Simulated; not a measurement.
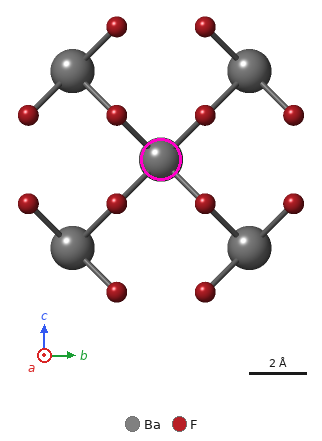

Perfect BaF₂. Style: ball-and-stick. Shown: the atoms within 6.0 Å of one point, in a slice 4.2 Å thick across the line of sight, along the a axis.

Theory: DFT, PBE, plane-wave PAW, default files, scalar-relativistic. Settings: plane-wave cutoff 420 eV; k-point mesh 3 × 3 × 3; occupations fermi dirac; smearing width 0.01 eV; no spin polarisation. A uniform background neutralises the charged cell. The axes drawn are those of the host's conventional cell.

A barium atom is taken out (a vacancy) at the ringed place, in charge state −2. The supercell has 24 sites, and the atoms are relaxed at the host's cell.

Q: Predict the relaxed surroundings of the defect.

A: Around the empty Ba site the host had 8 F at 2.70 Å; after relaxation the nearest atoms are 8 F at 2.98 Å. Of the host's atoms, a fluorine atom moves furthest from its site, by 0.28 Å. Relaxing the atoms from the host's sites lowers the energy by 1.17 eV.

The relaxed defect, seen from the same direction:

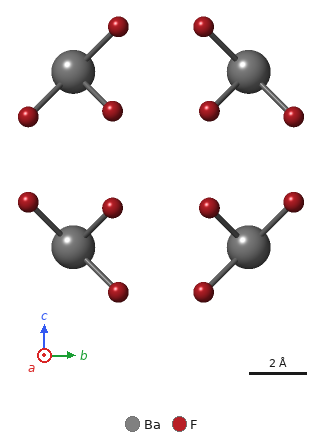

Limits of the set-up: the cell is charged, on a uniform background, and energies carry no finite-size correction.

Timing: the run behind this (23 atoms in its input) needed 98 s on one thread of Arm Neoverse N1. The command was `dft run input.yaml --threads 1 --pin off --max-ram 2560MiB --backend cpu --events-out ev --progress --plain --runs-dir out`. The machine was shared, so the time is rough. The program was a development build.
